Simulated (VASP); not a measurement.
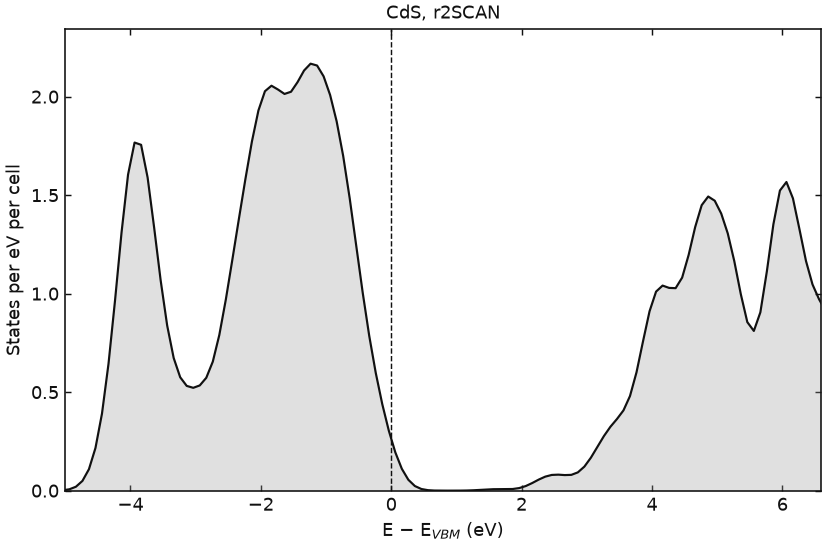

Density of states. Energies are counted from the top of the valence band. The DOS curve is built from the levels of the k mesh with Gaussians 0.55 eV wide, which also blur the band edges; ripples of that width can come from the mesh.

System: zincblende CdS, space group F-43m (No. 216), 2 atoms in the primitive cell; cubic a = 5.835 Å.

Computed with VASP 6.6.1: r2SCAN, VASP PAW PBE potentials, release 64 (Cd, S), no spin polarisation, no spin-orbit coupling, 8×8×8 k mesh, 520 eV cutoff.

**Metal or insulator, going by the density of states?**

There is a gap; over the k points computed it is 1.59 eV (direct to within 0.02 eV).

The PAW data sets were made with another functional. LDA, GGA and most meta-GGA functionals understate gaps. The usual form of CdS is wurtzite, though both occur.

Cost: the r2SCAN band structure behind this (2 atoms in its input) needed 2.7 min of wall time on one MPI rank of Intel Xeon 6975P-C (Granite Rapids). Command: `mpirun -np 1 vasp_std > vasp.out`. The host was shared, so the time is rough.
